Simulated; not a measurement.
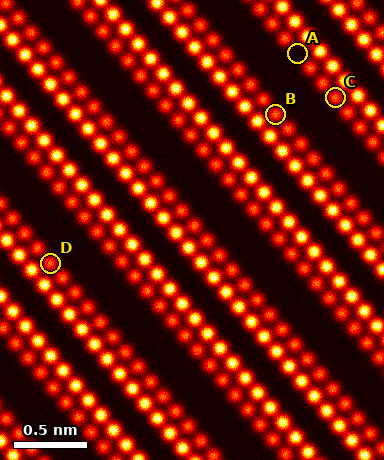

Dark-field STEM-like image of InSe (R3m, No. 160) along [310]. The image is simulated as a sum over atoms of Z^1.7, blurred by a 0.79 Å probe (no channelling). Shot noise was added.

The sample is 1 repeat (10.8 Å) thick. One point defect was put into the perfect crystal, without relaxing the atoms around it. Brightness is counted from the darkest point of the image. Host structure: the end point of a relaxation with DFT PBE, scalar-relativistic, plane waves, PAW.

Q: Which ringed column holds the defect, and does it scatter more or less than its equals?

A; it scatters less. The column holds 1 atom (Se) through the sample, and one Se atom is missing, so its peak vanishes.

The PBE cell relaxation behind this (4 atoms in its input) took 66 s of wall time on 8 threads (processor not recorded). The program was a development build.
